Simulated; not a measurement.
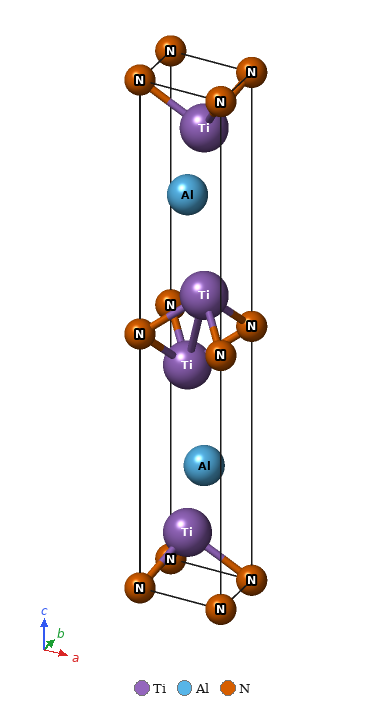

Crystal structure, ball-and-stick style, seen slightly off an axis. The parallelepiped is the conventional unit cell. Cell: a = 2.99 Å, b = 2.99 Å, c = 13.65 Å, α = 90.00°, β = 90.00°, γ = 120.00°.

Its origin is a structure listed in the Materials Project. Earlier steps of the study, as a rule a relaxation of our own, may have changed the cell and positions, so they can lie some per cent off the listed ones. It was run through an electronic-structure code as a DFT input.

Give a description of the structure.

Answer. The solid is Ti$_{2}$AlN. The structure has P6_3/mmc (No. 194) symmetry and a primitive hexagonal lattice. Atoms per cell: 8 (4 Ti, 2 Al, 2 N).

Computational set-up: DFT PBE, scalar-relativistic, plane waves, PAW, an energy cutoff of 420 eV, a 12×12×4 mesh of k-points, Gaussian smearing of 0.1 eV, no spin polarisation.

What is the electronic character?

Answer. No gap: in this calculation bands cross the Fermi level.

How charged are the atoms, by the Bader scheme?

Answer. Ti +1.28 e; Al -0.74 e; N -1.81 e.

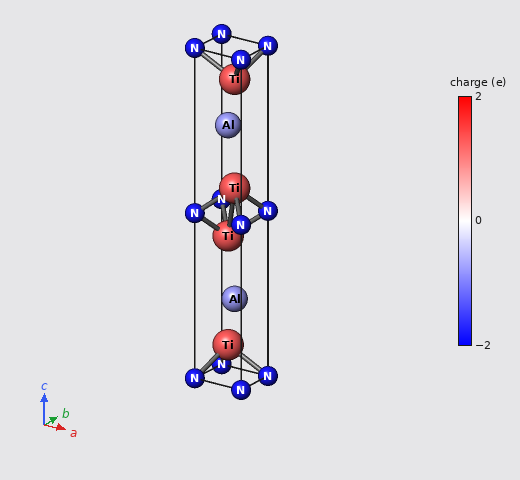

The atoms coloured by those charges. The run's cell of 8 atoms is drawn.

Does the calculation find this structure at rest?

Answer. Yes. All forces vanish to within 0.01 eV/Å. The pressure is 0.0 GPa, close to zero.

The PBE single point behind this (8 atoms in its input) took 1.7 min on one thread of Arm Neoverse V1, with a peak memory of 0.65 GiB. The command was `dft run input.yaml --threads 1 --pin off --max-ram 2560MiB --backend cpu --events-out ev --progress --plain --runs-dir out`. The host was shared, so the time is rough. The program was a development build.
